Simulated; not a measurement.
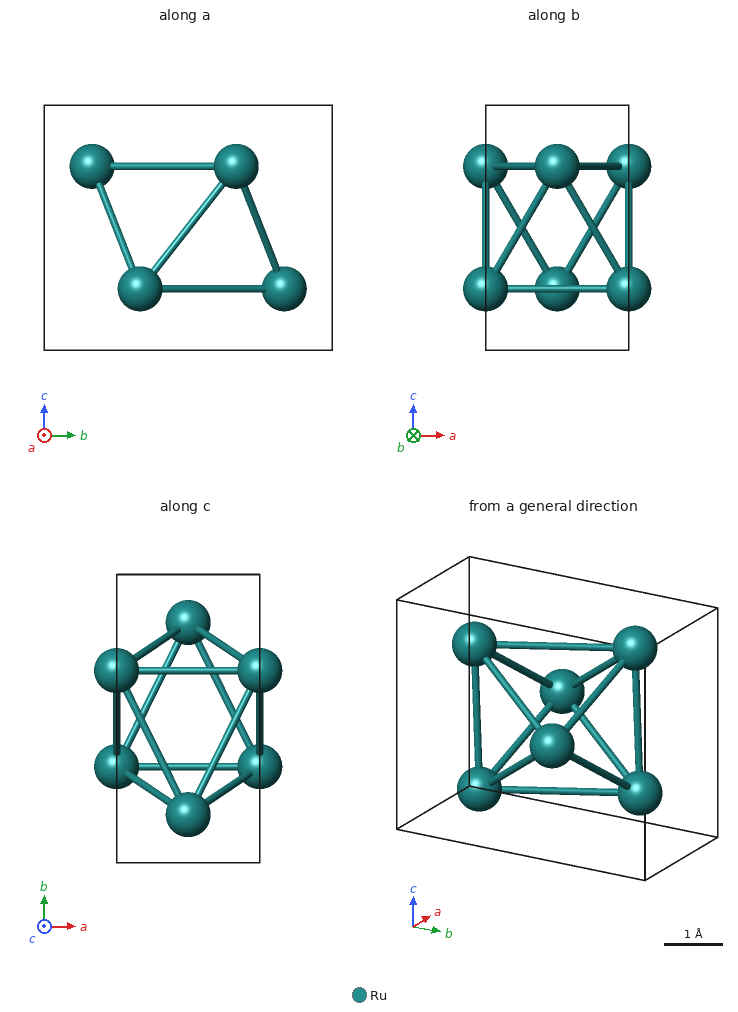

Drawn in the ball-and-stick manner and seen along the a axis, along the b axis, along the c axis and from a general direction. The conventional unit cell is outlined; an atom on or near a face, edge or corner is repeated at each equivalent position.

Lattice: a = 2.503 Å, b = 5.038 Å, c = 4.282 Å, α = 90.00°, β = 90.00°, γ = 90.00°.

Sticks mark Ru–Ru up to 2.81 Å (cut-off distances).

Q: How many atoms belong to the cell?

A: 4 (ruthenium), counting shared atoms by their share.

Q: Which of the Bravais lattices applies?

A: Base-centred orthorhombic.

Q: What space-group symmetry does the structure have?

A: Cmcm (No. 63), with Ru on 4c.

Its origin is a structure as deposited in the Crystallography Open Database. The cell was then strained or its atoms displaced on purpose. It went into a calculation with the program.

Run time: the PBEsol single point behind this (2 atoms in its input) needed 57 s of wall time on one thread of Intel Xeon at 2.5 GHz (Skylake/Cascade Lake), with a peak memory of 0.73 GiB. The host was shared with other jobs. The program was a development build.
